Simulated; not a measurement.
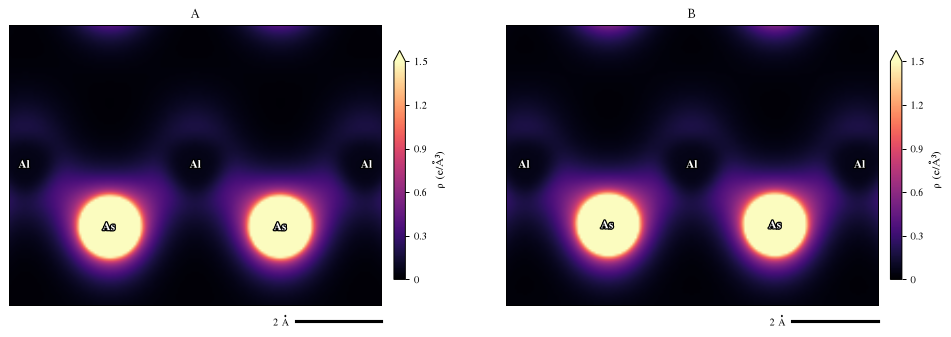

AlAs. The valence electron density of two cells that differ in size and shape, on the (11̄0) plane of each (indices in the axes of the calculation cell), at one length scale and on one colour scale; one has 21.8 and the other 23.4 Å³ an atom.

Theory: DFT, PBEsol, PAW with the program's default frozen-core files, scalar-relativistic.

Core electrons are frozen (PAW), and the valence fields are smoothed inside the atomic spheres.

Q: Which is the denser cell? Describe the effect of the change.

A: Panel B is the smaller cell, by 7 % in volume. From the larger cell to the smaller, the shortest Al–As contact goes from 2.48 to 2.42 Å, and the density at its midpoint from 0.46 to 0.5 e/Å³; the pressure goes from −1.6 to 3.8 GPa.

Run times: of two timed runs behind this (inputs of 2 atoms), the shorter took 8.8 s of wall time and the longer 10 s, on one thread of Arm Neoverse V1. The hosts were shared, so the times are rough. The program was a development build.
